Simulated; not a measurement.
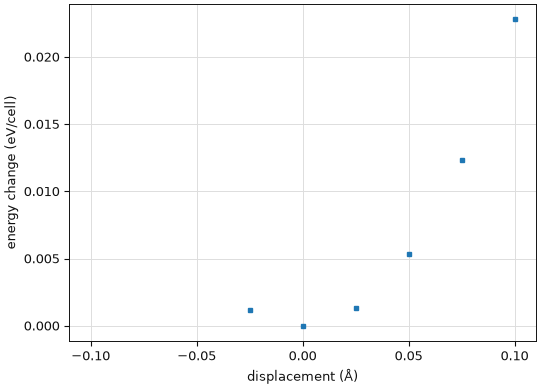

The figure shows the energy change against displacement for HgTe, space group F-43m (No. 216).

Starting cell:
```
CELL_PARAMETERS angstrom
0.00000 3.22350 3.22350
3.22350 0.00000 3.22350
3.22350 3.22350 0.00000
ATOMIC_POSITIONS crystal
Hg 0.00000 0.00000 0.00000
Te 0.75000 0.75000 0.75000
```

Computed with an electronic-structure code: all atoms of one element of a crystal moved along a line, all else fixed, by plane-wave density functional theory with PAW datasets, free energies less that of the undisturbed cell; scalar-relativistic. Level: PBEsol, no spin polarisation.

```csv
setting,value
wave cutoff,420 eV
k mesh,14×14×14
occupations,Gaussian
smearing width,0.15 eV
k shift,"(0, 0, 0) (mesh steps)"
start,as given
moved element,Hg
direction,"(-0.5774, -0.5774, -0.5774) (Cartesian unit vector)"
```

The points at displacement −0.100 Å, −0.075 Å and −0.050 Å are left out of the plot. What values does the calculation give there?

```tsv
displacement (Å)	energy change (eV/cell)
-0.100	0.0168
-0.075	0.0098
-0.050	0.0045
```

Keep in mind: reference crystal is not relaxed.

Timing: 9 of the runs behind this (PBEsol single point; inputs of 2 atoms) took 39 to 59 s of wall time each (median 40 s), on one thread of Arm Neoverse V1 or Intel Xeon at 2.5 GHz (Skylake/Cascade Lake). The hosts were shared with other jobs. The program was a development build.
